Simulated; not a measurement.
A series of calculations on Rb

### A change

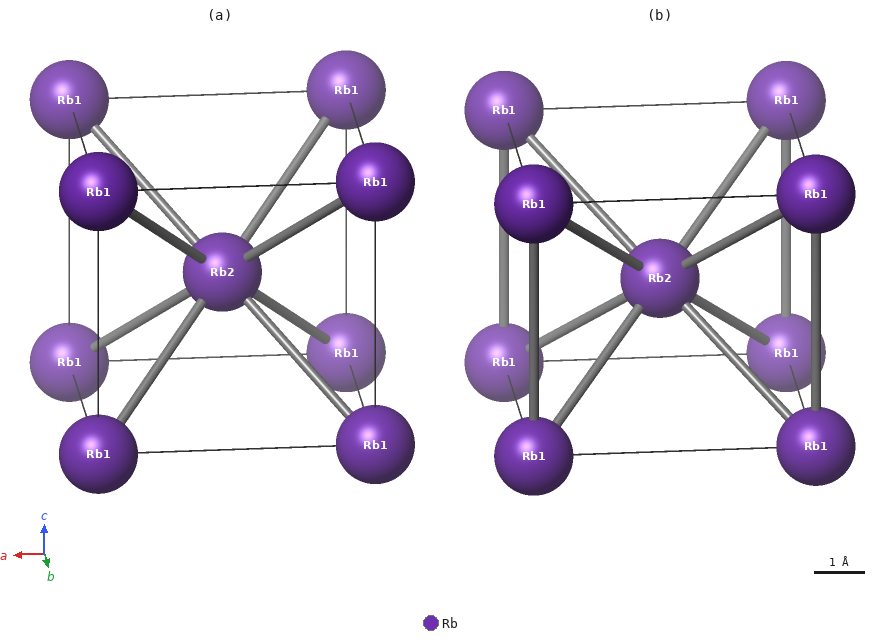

Left: crystalline Rb (set up in Im-3m). Right: the same structure after one change, at the same scale. The picture is a ball-and-stick view of the cell of the calculation, seen from a free direction.

All numbers below come from DFT PBEsol, scalar-relativistic, plane waves, PAW. Settings: plane-wave cutoff 420 eV; k-point mesh 10 × 10 × 10; occupations gaussian; smearing width 0.1 eV; no spin polarisation.

> What was changed?

Uniaxial strain along c, −4.0 %, is applied. The a and b axes and the atoms are relaxed.

> What does the change do?

The drawn cell changes as follows: a = b 5.572 → 5.676 Å (+1.9 %), c 5.572 → 5.349 Å (−4.0 %); the volume changes by −0.4 %. The atoms keep their places relative to the cell (all moves are under 0.005 Å). Among the bonded contacts that change: Rb–Rb 5.572 → 5.349 Å. The space group (tolerance 0.01 Å) goes from Im-3m (No. 229) to I4/mmm (No. 139). The energy changes by less than 1 meV per atom. It is metallic before and after.

### Scan

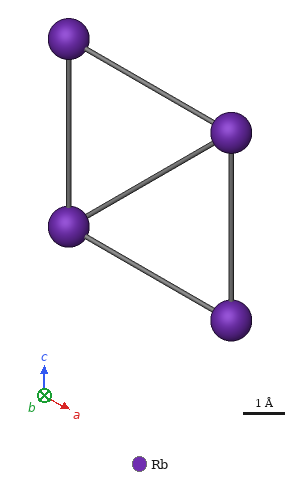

A scan of a crystal of Rb (Im-3m): the cell is strained in shear in the yz plane, with the atoms kept at their fractional coordinates. x, y and z are the Cartesian axes of the input. The picture shows the reference cell. A ball-and-stick model of the cell of the calculation, seen along the b axis.

The calculation used DFT PBE, scalar-relativistic, plane waves, PAW. (plane-wave cutoff 420 eV; k-point mesh 12 × 12 × 12; occupations gaussian; smearing width 0.15 eV; no spin polarisation). Energies (free energies at the smearing named) are counted from the cell as listed in its source, which wasn't relaxed.

```
Rb
1.0
    -2.80600    2.80600    2.80600
     2.80600   -2.80600    2.80600
     2.80600    2.80600   -2.80600
Rb
1
Direct
  0.00000 0.00000 0.00000
```

Question: Predict the energy profile (the strain: −0.1500, −0.1125, −0.0750, −0.0375, 0.0000, 0.0187, 0.0375, 0.0562, 0.0750, 0.0937, 0.1125, 0.1312, 0.1500).

Answer:
| engineering shear strain | ΔE (meV/atom) |
| --- | --- |
| −0.1500 | 12.7 |
| −0.1125 | 7.1 |
| −0.0750 | 3.1 |
| −0.0375 | 0.8 |
| 0.0000 | 0.0 |
| 0.0187 | 0.2 |
| 0.0375 | 0.8 |
| 0.0562 | 1.8 |
| 0.0750 | 3.1 |
| 0.0937 | 4.9 |
| 0.1125 | 7.1 |
| 0.1312 | 9.7 |
| 0.1500 | 12.7 |

Points that are alike by symmetry were computed once.

Of the computed points the lowest is at the strain 0.00, 0.0 meV/atom. At the ends of the scan the energy is 12.7 meV/atom (−0.15) and 12.7 meV/atom (0.15). The distortion takes the space group from Im-3m to Fmmm. At the strain −0.15 the cell of the drawing goes a 4.860 → 4.620 Å, b 4.860 → 5.106 Å, c 4.860 → 5.106 Å, α 109.5° → 113.3°.

The computed profile (hollow markers are points alike by symmetry):

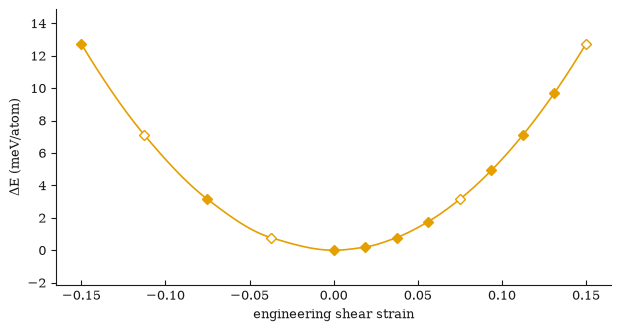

### Scan

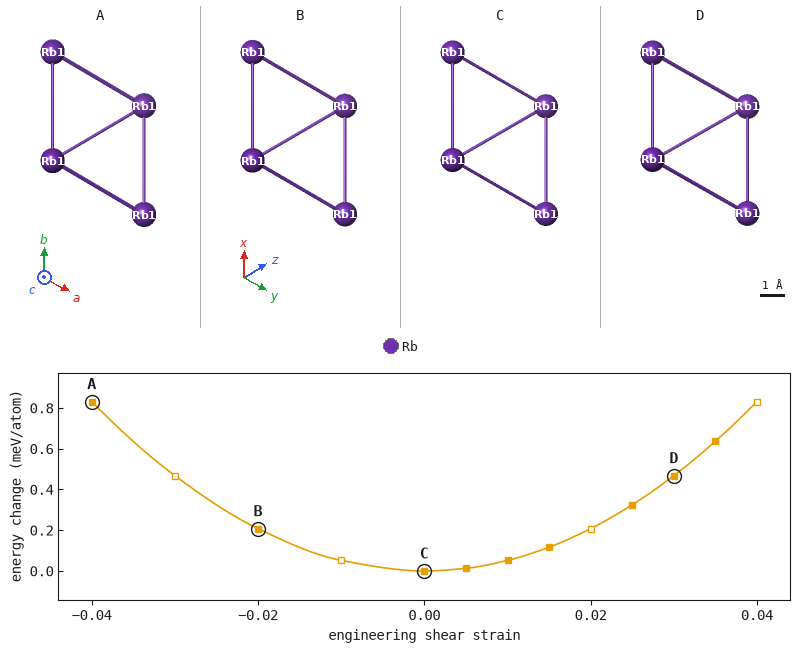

Crystalline Rb (Im-3m): the cell is strained in shear in the yz plane, with the atoms kept at their fractional coordinates. x, y and z are the Cartesian axes of the input. The lettered frames are marked on the plot. Hollow markers are points alike by symmetry, not computed again. Style: ball-and-stick. Shown: the cell of the calculation, along the c axis.

These are results of DFT PBEsol, scalar-relativistic, plane waves, PAW, not measurements. (plane-wave cutoff 420 eV; k-point mesh 12 × 12 × 12; occupations gaussian; smearing width 0.15 eV; no spin polarisation). Energies (free energies at the smearing named) are counted from the cell as listed in its source, which wasn't relaxed.

Describe the profile.

The lowest computed point lies at the strain 0.00 (0.00 meV/atom). The curvature at zero strain, (1/V) d²E/dε², is about 1.9 GPa; it is C₄₄ with clamped ions. The distortion takes the space group from Im-3m to Fmmm. At the strain −0.04 the cell of the drawing goes a 4.860 → 4.796 Å, b 4.860 → 4.925 Å, c 4.860 → 4.925 Å, α 109.5° → 110.5°.

### Energy map

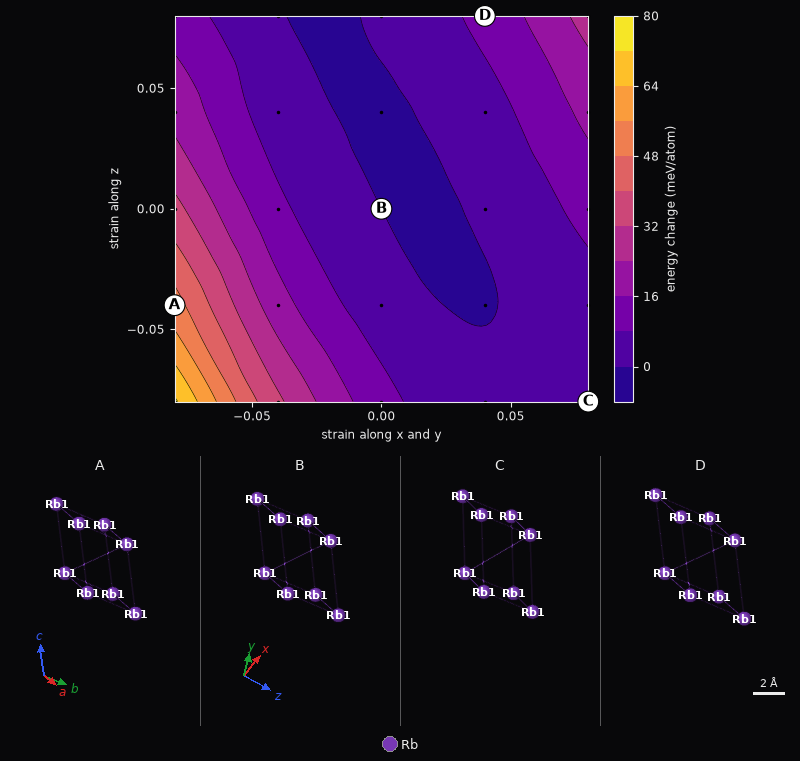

Solid Rb (Im-3m): the cell is strained equally along x and y and separately along z, with the atoms kept at their fractional coordinates. x, y and z are the Cartesian axes of the input. The map is interpolated between the computed points (dots). The lettered frames are marked on it. A ball-and-stick model of the cell of the calculation, seen slightly off an axis.

These are results of DFT PBE, scalar-relativistic, plane waves, PAW, not measurements. (plane-wave cutoff 420 eV; k-point mesh 12 × 12 × 12; occupations gaussian; smearing width 0.15 eV; no spin polarisation). Energies (free energies at the smearing named) are counted from the cell as listed in its source, which wasn't relaxed.

Q: Describe the energy landscape.

A: In pairs of (strain along x and y; strain along z): the lowest computed point lies at (0.000, 0.040) (−0.7 meV/atom), the highest at (−0.080, −0.080) (73.2 meV/atom). The valley is tilted: raising the in-plane strain is made harder by raising the strain along z. Over the ranges scanned the energy rises more along the first axis, the in-plane strain. The pressure runs from −0.4 GPa at (0.080, 0.080) to 1.3 GPa at (−0.080, −0.080). The frames lie at A (−0.080, −0.040): 51.3 meV/atom, B (0.000, 0.000): 0.0 meV/atom, C (0.080, −0.080): 4.0 meV/atom, D (0.040, 0.080): 10.5 meV/atom.

Wall-clock times, where recorded: PBE single point (33 runs), 2.4 to 16 s each; PBEsol single point (10 runs), 5 to 16 s each; PBEsol cell relaxation (2 atoms), 55 s. They ran on one thread of Arm Neoverse V1 or Arm Neoverse V2. Launch command: `dft run input.yaml --threads 1 --pin off --max-ram 2560MiB --backend cpu --events-out ev --progress --plain --runs-dir out`. The times give a sense of scale, and aren't a controlled comparison. The hosts were shared, so the times are rough. The program was a development build.
